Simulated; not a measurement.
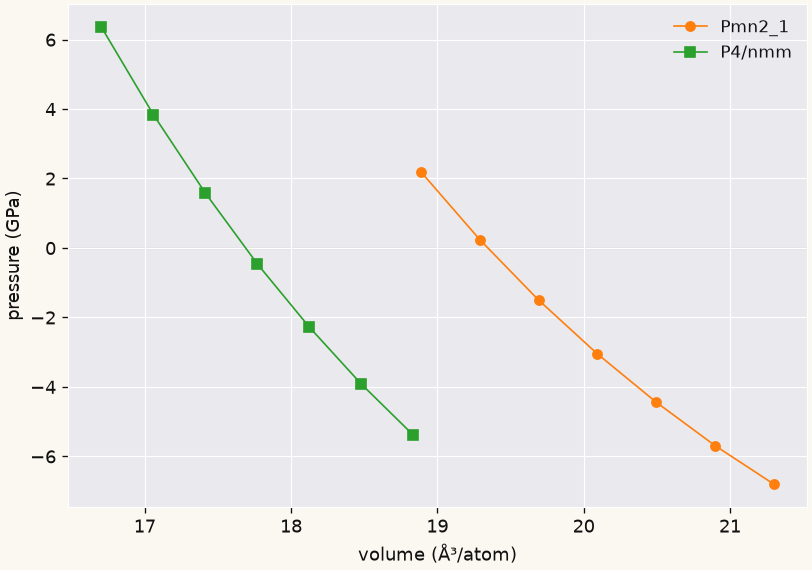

Calculation: plane-wave DFT, no spin polarisation; energies at scaled volumes of the given cell, shape and fractions fixed, counted from the fit's minimum, third-order Birch-Murnaghan fit. Level: r2SCAN.

occupations Fermi–Dirac; smearing width 0.05 eV; potentials built-in PAW; wave cutoff 500 eV; density cutoff 2000 eV.

Pressure against volume, with one curve for each structure, for SnO.

Settings that differ: Pmn2_1: k mesh 8×5×6; P4/nmm: k mesh 7×7×6.

The fitted equilibrium volumes, smallest first, are P4/nmm 17.686, Pmn2_1 19.342 Å³/atom. The fitted bulk moduli, smallest first, are Pmn2_1 87.2, P4/nmm 98.2 GPa. For Pmn2_1, the pressure falls from 2.19 GPa at volume 18.89 Å³/atom to −6.80 GPa at 21.30 Å³/atom, and changes sign near 19.34 Å³/atom. For P4/nmm, the pressure falls from 6.36 GPa at volume 16.70 Å³/atom to −5.39 GPa at 18.84 Å³/atom, and changes sign near 17.69 Å³/atom.

Keep in mind: shape and atomic fractions are frozen while scaling, which makes layered, chain and framework solids too stiff.

Run times: of two timed runs behind this (r2SCAN equation of state; inputs of 4 atoms), the shorter took 39 s of wall time and the longer 89 s, on 2 threads of Arm Neoverse V2. The hosts were shared with other jobs. The program was a development build.
